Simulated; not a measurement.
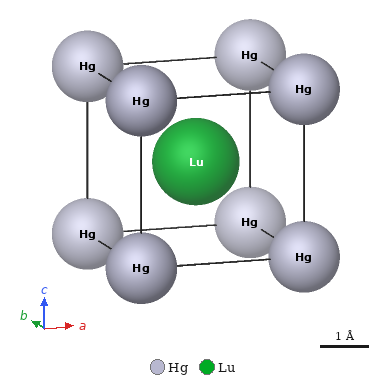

The figure gives a spheres-only picture of the atoms, viewed slightly off an axis. The frame is the conventional unit cell; atoms at its boundary are shown with their periodic copies. Cell: a = 3.57 Å, b = 3.57 Å, c = 3.57 Å, α = 90.00°, β = 90.00°, γ = 90.00°.

Note that this is a structure as deposited in the Crystallography Open Database, scaled to 97.2 % of the listed volume, and that it hasn't been relaxed. It went into a calculation with the program.

In words:

Answer. The material is LuHg. It belongs to space group Pm-3m (No. 221) and has a primitive cubic lattice. It belongs to the family called caesium chloride (CsCl, B2) type. Counting shared atoms by their share gives 1 Lu, 1 Hg, or 2 atoms. The Hg atoms are each bonded to eight Lu in a cubic arrangement at about 3.1 Å. The neighbours of Lu are eight Hg in a cubic arrangement at about 3.1 Å.

Electronic-structure method: unnamed code, DFT, PAW plane waves, PBE, spin-orbit. Parameters: a cutoff energy of 420 eV, k-grid 9×9×9, Fermi-Dirac smearing of 0.1 eV, no moments seeded, so the run stays non-magnetic, spinor wavefunctions.

Classify it as metallic or gapped, with the value.

Answer. No gap: in this calculation bands cross the Fermi level.

What net charge does each kind of atom have (Bader)?

Answer. Lu +1.48 e; Hg -1.48 e.

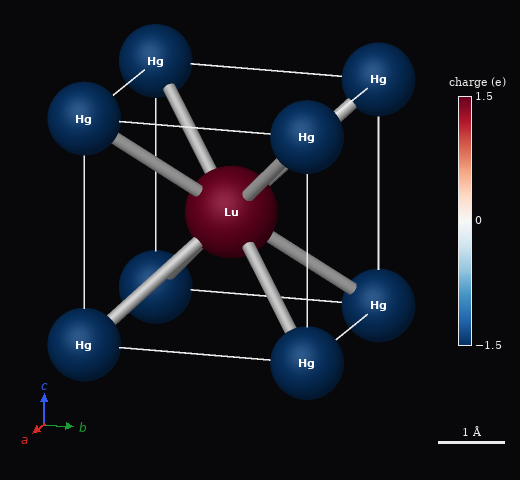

The atoms coloured by those charges. The run's cell of 2 atoms is drawn.

Is this the optimised geometry for these settings?

Answer. No. All forces vanish to within 0.01 eV/Å. The pressure is 4.5 GPa, so the cell would expand.

Cost: the run behind this (2 atoms in its input) took 36 s (wall time) on 2 threads (processor not recorded). Launch command: `dft run input.yaml --threads 2 --pin off --max-ram 5120MiB --backend cpu --events-out ev --progress --plain --runs-dir out`. The program was a development build.
